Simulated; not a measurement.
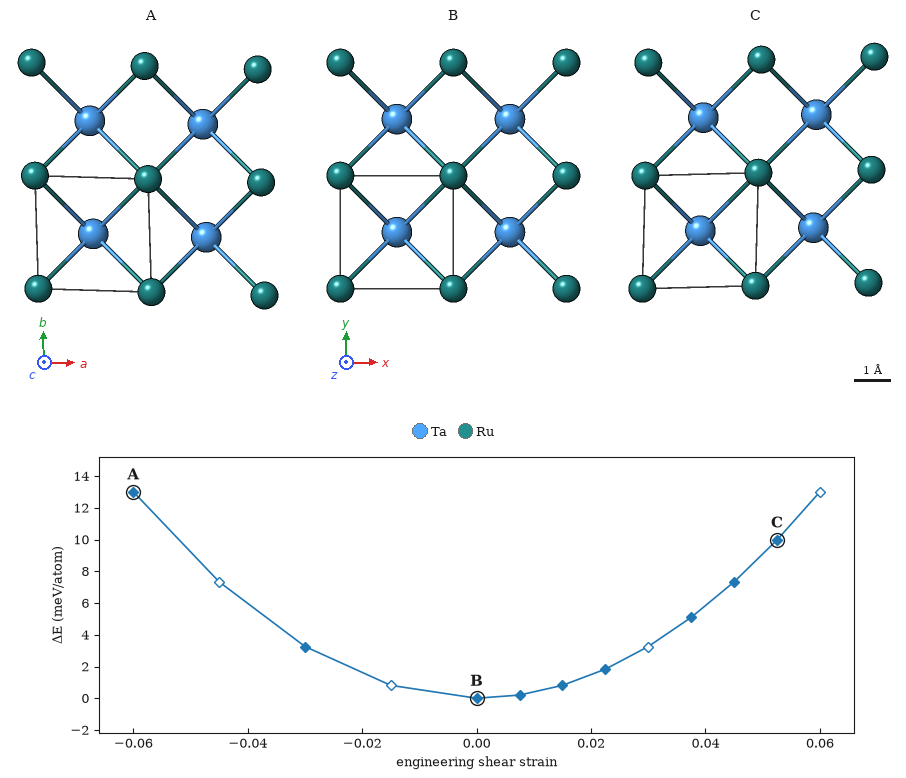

Solid TaRu (Pm-3m): the cell is strained in shear in the xy plane, with the atoms kept at their fractional coordinates. x, y and z are the Cartesian axes of the input. The lettered frames are marked on the plot. Hollow markers are points alike by symmetry, not computed again. Style: ball-and-stick. Shown: the cell of the calculation, repeated 2 × 2 × 3 with one cell outlined, along the c axis.

All numbers below come from DFT r2SCAN, scalar-relativistic, plane waves, PAW. Settings: plane-wave cutoff 500 eV; k-point mesh 16 × 16 × 16; occupations gaussian; smearing width 0.15 eV; no spin polarisation. Energies (free energies at the smearing named) are counted from the cell as listed in its source, which wasn't relaxed.

### What does the scan show?

Of the computed points the lowest is at the strain 0.00, 0.0 meV/atom. The end points stand at 13.0 meV/atom (−0.06) and 13.0 meV/atom (0.06). The unrelaxed reference is under a pressure of −7.6 GPa. The distortion takes the space group from Pm-3m to Cmmm. At the strain −0.06 the cell of the drawing goes a 3.187 → 3.188 Å, b 3.187 → 3.188 Å, γ 90.0° → 93.4°.

Run times: 9 of the runs behind this (r2SCAN single point; inputs of 2 atoms) took 6.6 s to 1.7 min of wall time each (median 80 s), on one thread of Intel Xeon Platinum 8488C (Sapphire Rapids) or Intel Xeon at 2.5 GHz (Skylake/Cascade Lake). The hosts were shared with other jobs. The program was a development build.
